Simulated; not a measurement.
Consider Ga23P24 (cell charge −1, with a compensating background) (cell with a defect).

Input

```
crystal:
  lattice:
    - [3.881097461, -6.7222579915, 6.3938254255]
    - [3.881097461, 6.7222579915, 6.3938254255]
    - [-7.7621949219, 0.0, 6.3938254255]
  atoms:
    - { symbol: Ga, position: [1.0005145316, 0.6671811983, 0.833847865] }
    - { symbol: Ga, position: [0.3388051395, 0.4946545204, 0.6641353238] }
    - { symbol: Ga, position: [0.8279878537, 0.4974686571, 0.1721384729] }
    - { symbol: Ga, position: [0.1669124547, 0.3332966649, 0.9999238734] }
    - { symbol: Ga, position: [0.5039272371, 0.6602933409, 0.3345457608] }
    - { symbol: Ga, position: [0.8308019905, 1.0054718062, 0.661321187] }
    - { symbol: Ga, position: [0.1665905401, 0.8335791214, 0.4999633315] }
    - { symbol: Ga, position: [0.5012124274, 0.1705939037, 0.8269600075] }
    - { symbol: Ga, position: [0.6666299982, 0.8332572067, 1.0002457881] }
    - { symbol: Ga, position: [0.9936266742, 0.1678790941, 0.3372605704] }
    - { symbol: Ga, position: [0.3334864915, 1.0001531582, 0.1668198248] }
    - { symbol: Ga, position: [0.6706554974, 0.4985336567, 0.8279025966] }
    - { symbol: Ga, position: [0.9990929329, 0.8331200716, 0.1675973845] }
    - { symbol: Ga, position: [0.3342640512, 0.6657595996, 0.9997867383] }
    - { symbol: Ga, position: [0.8318669901, 0.66123593, 0.5039888307] }
    - { symbol: Ga, position: [0.1656413059, 0.5000056779, 0.3335288531] }
    - { symbol: Ga, position: [0.5001955198, 0.8323079726, 0.6666723446] }
    - { symbol: Ga, position: [0.8333390113, 0.1668621865, 0.9989746393] }
    - { symbol: Ga, position: [0.166453405, 1.0009307179, 0.8324262662] }
    - { symbol: Ga, position: [0.5038624662, 0.3360444946, 0.1699448732] }
    - { symbol: Ga, position: [0.669377828, 1.0032782065, 0.3371957995] }
    - { symbol: Ga, position: [0.9945692633, 0.337322164, 0.6652003234] }
    - { symbol: Ga, position: [0.3366115399, 0.1705291329, 0.5027111613] }
    - { symbol: P, position: [0.783356582, 0.4500232487, 0.6166899154], spin: 0.5 }
    - { symbol: P, position: [0.1250739296, 0.7917405963, 0.958407263] }
    - { symbol: P, position: [0.4587656545, 0.6231272477, 0.790952718] }
    - { symbol: P, position: [0.9564605811, 0.6242860514, 0.2920989878] }
    - { symbol: P, position: [0.2921727977, 0.4573514746, 0.1251769601] }
    - { symbol: P, position: [0.625320367, 0.7911987944, 0.4578107665] }
    - { symbol: P, position: [0.9576193847, 0.1254323212, 0.7897939144] }
    - { symbol: P, position: [0.2918436268, 0.9588394644, 0.6240181413] }
    - { symbol: P, position: [0.6244774332, 0.2919870337, 0.9578654611] }
    - { symbol: P, position: [0.7906848079, 0.9585102935, 0.125506131] }
    - { symbol: P, position: [0.1245321277, 0.2911440998, 0.4586537004] }
    - { symbol: P, position: [0.4575085248, 0.1241751915, 0.2908418581] }
    - { symbol: P, position: [0.4725011004, 0.2932796301, 0.6145304306], spin: 0.5 }
    - { symbol: P, position: [0.7911455992, 0.6232068499, 0.9593025431] }
    - { symbol: P, position: [0.1259692098, 0.4578122659, 0.7898735166] }
    - { symbol: P, position: [0.6266129634, 0.4478637639, 0.3058344337], spin: 0.5 }
    - { symbol: P, position: [0.957706107, 0.2912481797, 0.1248762939] }
    - { symbol: P, position: [0.2915429606, 0.6243727737, 0.4579148464] }
    - { symbol: P, position: [0.6245815131, 0.9582096273, 0.7910394404] }
    - { symbol: P, position: [0.9565401832, 0.7926358765, 0.6244789326] }
    - { symbol: P, position: [0.292461207, 0.1249305408, 0.9559204384] }
    - { symbol: P, position: [0.4582638742, 0.7892537718, 0.1257945403] }
    - { symbol: P, position: [0.7811970972, 0.139167767, 0.4599462968], spin: 0.5 }
    - { symbol: P, position: [0.1225871051, 0.9591278736, 0.2915972075] }
  host:
    lattice:
      - [3.881097461, 0.0, 0.0]
      - [-1.9405487305, 3.3611289958, 0.0]
      - [0.0, 0.0, 6.3938254255]
    atoms:
      - { symbol: Ga, position: [0.6666666667, 0.3333333333, 0.4999503398] }
      - { symbol: Ga, position: [0.3333333333, 0.6666666667, -4.96602e-05] }
      - { symbol: P, position: [0.6666666667, 0.3333333333, 0.8740496602] }
      - { symbol: P, position: [0.3333333333, 0.6666666667, 0.3740496602] }
total_charge: -1
basis:
  ecutwfc: 420
  xc_grid: 2
kpoints:
  mp_grid: { grid: [2, 2, 2], shift: [0.5, 0.5, 0.5] }
hamiltonian:
  xc: pbe
scf:
  occupations: { method: gaussian, width: 0.01 }
output:
  forces: true
  stress: false
  eigenvalues: true
  populations: true
  charged_corrections:
    defect_position: [0.66665011, 0.33331678, 0.49998345]
    epsilon: [[12.1749, 0.0, 0.0], [0.0, 12.1749, 0.0], [0.0, 0.0, 12.9625]]
  write_density: true
  write_potential: true
  elf: true
  volumetric_format: npy
magnetization:
  spin_polarized: true
relax:
  adjacent_minimum: "off"
  f_tol: 0.025
  max_steps: 45
```

Launched as:

```sh
dft run input.yaml --threads 4 --pin off --max-ram 10240MiB --backend cpu --events-out ev --progress --plain --runs-dir out
```

Spin-polarised.

These are results of DFT PBE, scalar-relativistic, plane waves, PAW, not measurements.

Predict the valence pseudo-density and electron localisation function between the atoms.

Answer. Ga–P (2.37 Å): ρ is about 0.54 e/Å³ halfway; the ELF peaks at about 0.90 in the valence shell of P, 0.9 Å from its nucleus, and is about 0.75 at the midpoint.
Ga–P (2.41 Å): ρ is about 0.5 e/Å³ halfway; the ELF peaks at about 0.90 in the valence shell of P, 0.9 Å from its nucleus, and is about 0.75 at the midpoint.

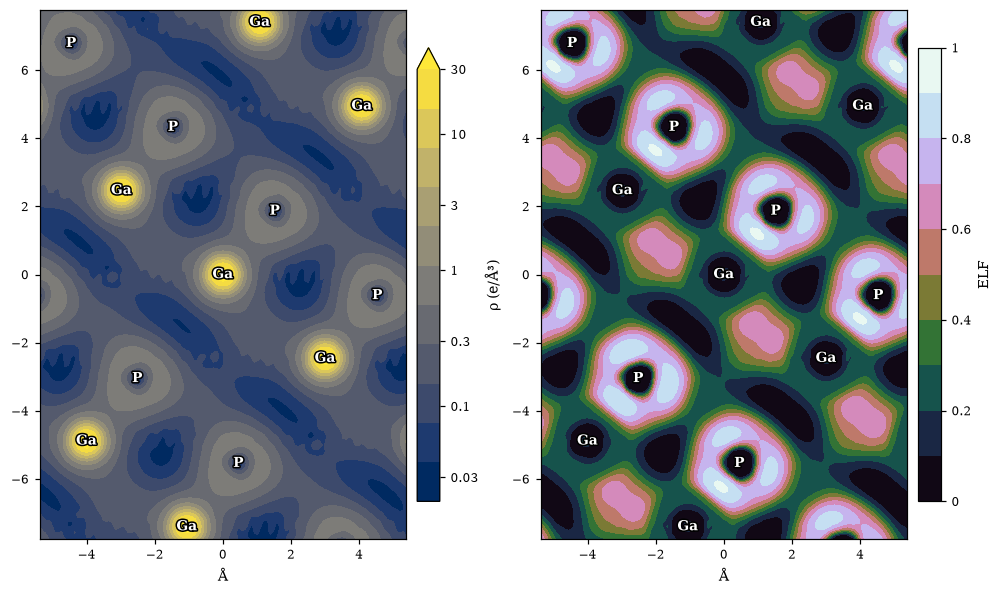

Computed valence pseudo-density and electron localisation function on the (101̄) plane of the calculation cell, in this order. 

In a PAW calculation such maps are meaningful between the atoms, not at the nuclei.

A run of the PBE relaxation behind this (47 atoms in its input) needed 5.7 min on 4 threads of Arm Neoverse V2, with a peak memory of 4.4 GiB. The machine was shared, and the program was a development build.
